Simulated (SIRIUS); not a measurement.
## Energy of ZrB along an even scaling of the cell

System: ZrB (Fm-3m, 2 atoms in the cell).
Method: Kohn-Sham DFT of a periodic cell, PBEsol, dojo-sr-pbesol-0.4.1-standard, no spin polarisation (SIRIUS 7.12.0).

The 7 runs differ only in the geometry, by an even scaling of the cell at fixed fractional positions. The structure derives from an entry of the Crystallography Open Database.

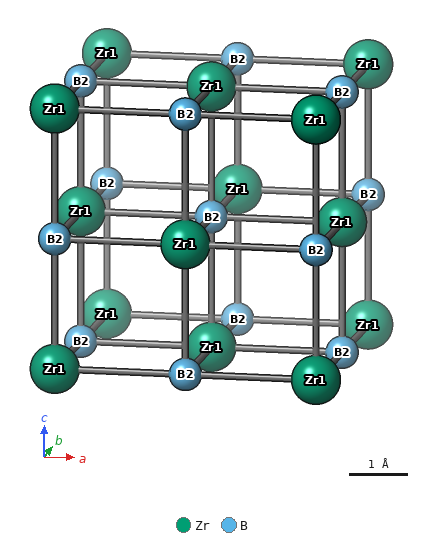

Figure 1. The structure of run 4 (ball-and-stick view of the cell 4 times as large as that of the calculation, set on its symmetry axes, seen slightly off an axis; atoms are numbered from 1 in the order of the input). An atom can appear more than once, as a periodic image.

### Input of run 4
```
{
  "control": {
    "processing_unit": "cpu",
    "verbosity": 2,
    "num_bands_to_print": 14,
    "print_forces": true,
    "print_stress": true
  },
  "parameters": {
    "electronic_structure_method": "pseudopotential",
    "xc_functionals": ["XC_GGA_X_PBE_SOL", "XC_GGA_C_PBE_SOL"],
    "gk_cutoff": 8.8,
    "pw_cutoff": 17.6,
    "ngridk": [10, 10, 10],
    "shiftk": [0, 0, 0],
    "smearing": "fermi_dirac",
    "smearing_width": 0.0018374661,
    "num_bands": 14,
    "num_mag_dims": 0,
    "num_dft_iter": 100,
    "energy_tol": 1e-08,
    "density_tol": 1e-06
  },
  "iterative_solver": {
    "type": "davidson",
    "min_tolerance": 1e-10
  },
  "mixer": {
    "type": "anderson",
    "beta": 0.7,
    "max_history": 8
  },
  "settings": {
    "tol_ne": 1e-10,
    "pseudo_grid_cutoff": 6.5
  },
  "unit_cell": {
    "lattice_vectors": [
      [0.0, 4.393613239755, 4.393613239755],
      [4.393613239755, 0.0, 4.393613239755],
      [4.393613239755, 4.393613239755, 0.0]
    ],
    "atom_coordinate_units": "lattice",
    "atom_types": ["Zr", "B"],
    "atom_files": {
      "Zr": "Zr.json",
      "B": "B.json"
    },
    "atoms": {
      "Zr": [
        [0.0, 0.0, 0.0]
      ],
      "B": [
        [0.5, 0.5, 0.5]
      ]
    }
  }
}
```

Command:
```bash
upf_to_json Zr.upf
upf_to_json B.upf
OMP_NUM_THREADS=1 sirius.scf --input=sirius.json --output=out.json --task=0
```

Lattice vectors (Å) and fractional positions of run 4:
```
   0.000000    2.325000    2.325000
   2.325000    0.000000    2.325000
   2.325000    2.325000    0.000000
Zr  0.000000  0.000000  0.000000
B   0.500000  0.500000  0.500000
```

Run 2 differs from it as follows:
```diff
-      [0.0, 4.393613239755, 4.393613239755],
-      [4.393613239755, 0.0, 4.393613239755],
-      [4.393613239755, 4.393613239755, 0.0]
+      [0.0, 4.334232808677, 4.334232808677],
+      [4.334232808677, 0.0, 4.334232808677],
+      [4.334232808677, 4.334232808677, 0.0]
```

### Results, with one run withheld

```csv
run,volume per atom (Å³),"free energy per atom, from the lowest run given (meV)",pressure (GPa)
1,11.814,283.20,48.14
2,12.065,?,?
3,12.317,153.11,35.08
4,12.568,102.60,29.34
5,12.819,60.72,24.08
6,13.071,26.74,19.26
7,13.322,0.00,14.84
```

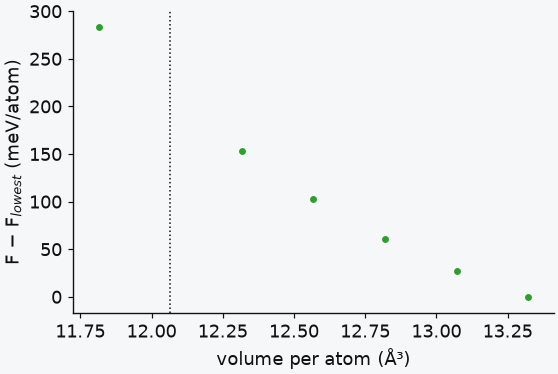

Figure 2. Free energy per atom of the runs given; the dotted line marks run 2.

Estimate the energy of run 2 from the others.

A cubic polynomial in V^(−2/3) (the Birch–Murnaghan form), fitted to the 6 runs given, misses them by at most 0.06 meV per atom. With x = V^(−2/3) − 0.18433 Å⁻², it reads F = 90.481 + 17920 x + 5.8312e+05 x² − 6.925e+05 x³ (meV per atom). At run 2 it gives 213.16 meV per atom, and the run itself gives 213.04. The slope of the fit gives a pressure −dF/dV of 41.37 GPa there, and the run prints 41.35 GPa. The fit has no minimum inside this range.

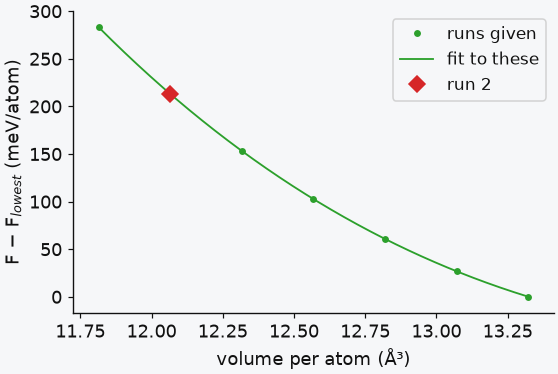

Figure 3. The fit and the withheld run.

### Some lines of the output (run 2)
```
[...]
[find] Efermi                         :       0.55919942
[find] Total energy                   :     -53.54391813 (Ha),    -107.08783626 (Ry)
[find] Efermi                         :       0.55919883
[find] Free energy (E-TS)             :     -53.54418350 (Ha),    -107.08836701 (Ry)
[find] Efermi                         :       0.55919877
[find] Total energy                   :     -53.54391814 (Ha),    -107.08783627 (Ry)
[find] Efermi                         :       0.55919892
[find] Efermi                         :       0.55919854
[find] Efermi                         :       0.55919789
[find] Efermi                         :       0.55919791
[find] Total energy                   :     -53.54391813 (Ha),    -107.08783627 (Ry)
[find] Efermi                         :       0.55919839
[find] Efermi                         :       0.55919858
[find] Efermi                         :       0.55919842
```

Time and hardware: 7 timed runs behind this (PBEsol single point; inputs of 2 atoms) took 17 to 23 s of wall time each (median 19 s), on one thread of Intel Xeon 6975P-C (Granite Rapids). The hosts were shared with other jobs, which can slow a run.
